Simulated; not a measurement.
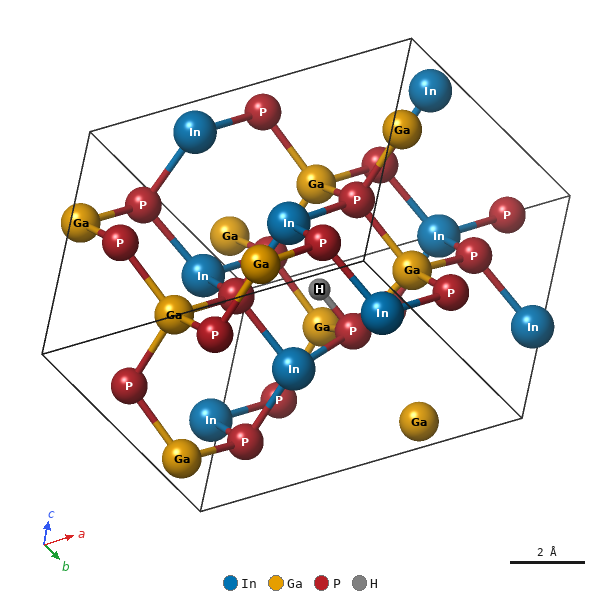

The image is a ball-and-stick drawing of a crystal, viewed from a general direction. The supercell is drawn as a box. The host is InGaP₂, in a cell of 28 sites, and the cell is neutral.

Question: What kind of defect was put in?

Answer: An interstitial hydrogen atom. It is bonded to one P at about 1.5 Å.

The calculation used an electronic-structure code, DFT PBE, scalar-relativistic, plane waves, PAW, with plane waves up to 420 eV, k-grid 2×2×2, Gaussian smearing of 0.01 eV, collinear spins.

Question: Is the defect spin-polarised?

Answer: Yes, 1.0 μB in the cell.

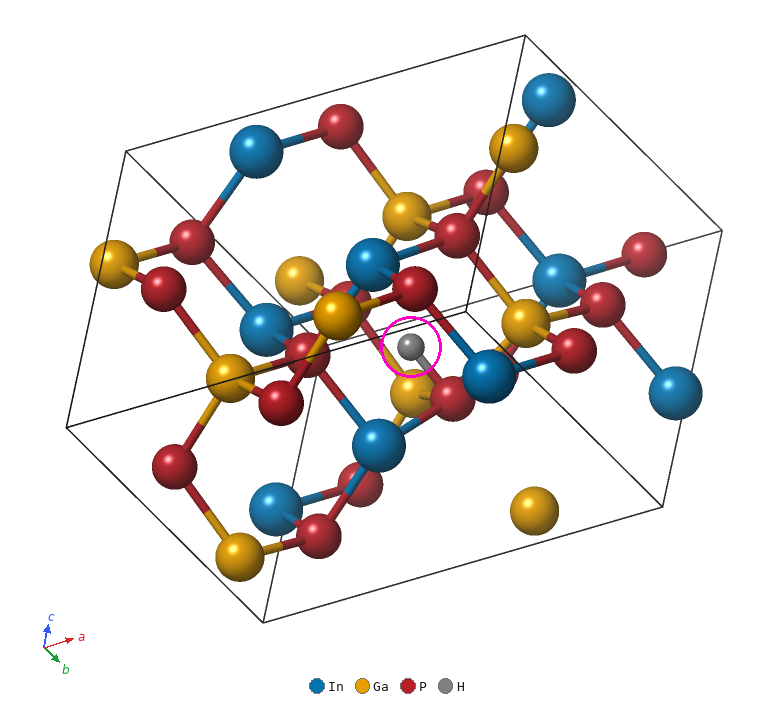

The same cell with a ring at the defect's site.

The atoms were relaxed in the host's cell with DFT PBE, scalar-relativistic, plane waves, PAW.

The PBE relaxation behind this (29 atoms in its input) took 10 min of wall time on 4 threads of Arm Neoverse V2, with a peak memory of 2.4 GiB. The machine was shared, and the program was a development build.
